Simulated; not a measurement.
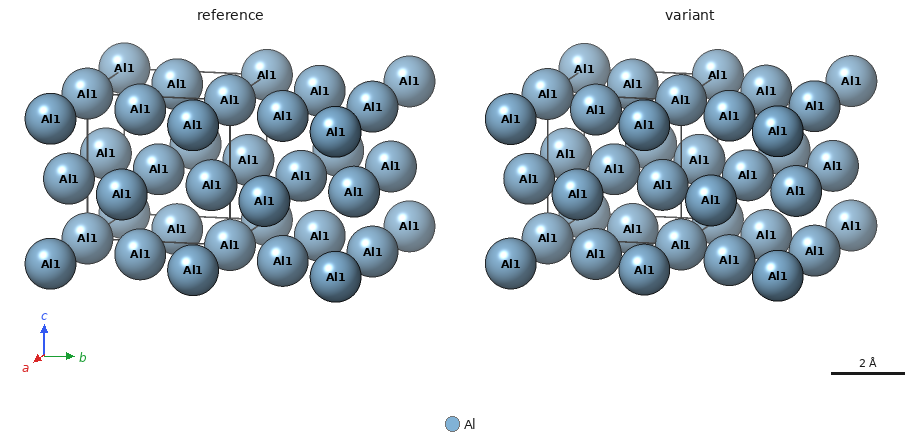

Left: a symmetric starting cell of Al. Right: the same structure after one change, at the same scale. Style: spheres-only. Shown: the conventional cell (4 times the calculation's cell), repeated 2 × 2 × 1 with one cell outlined, slightly off an axis. Lengths and directions refer to the drawn axes.

Computed with DFT PBE, scalar-relativistic, plane waves, PAW. Settings: plane-wave cutoff 420 eV; k-point mesh 16 × 16 × 16; occupations gaussian; smearing width 0.1 eV; no spin polarisation.

Which change leads from the left to the right?

Answer. The cell is strained by −6.3 % along b and −0.3 % across it (volume −7.0 %), the atoms keeping their fractional coordinates. No relaxation follows. The starting cell wasn't computed here and needn't be at equilibrium, so the pressure needn't be due to the change alone.

And its effect?

Answer. The pressure is 6.5 GPa (not all of it need come from the change, since the unchanged cell can be under pressure at this level too). The principal stresses (compression positive) are 9.7 GPa along b and 4.9 GPa across it. All forces vanish by symmetry. Near-neighbour distances before and after: Al–Al 2.862 → 2.768 to 2.852 Å. The space group (tolerance 0.01 Å) goes from Fm-3m (No. 225) to I4/mmm (No. 139).

Cost: the PBE single point behind this took 1.5 s of wall time on one thread (processor not recorded). The program was a development build.
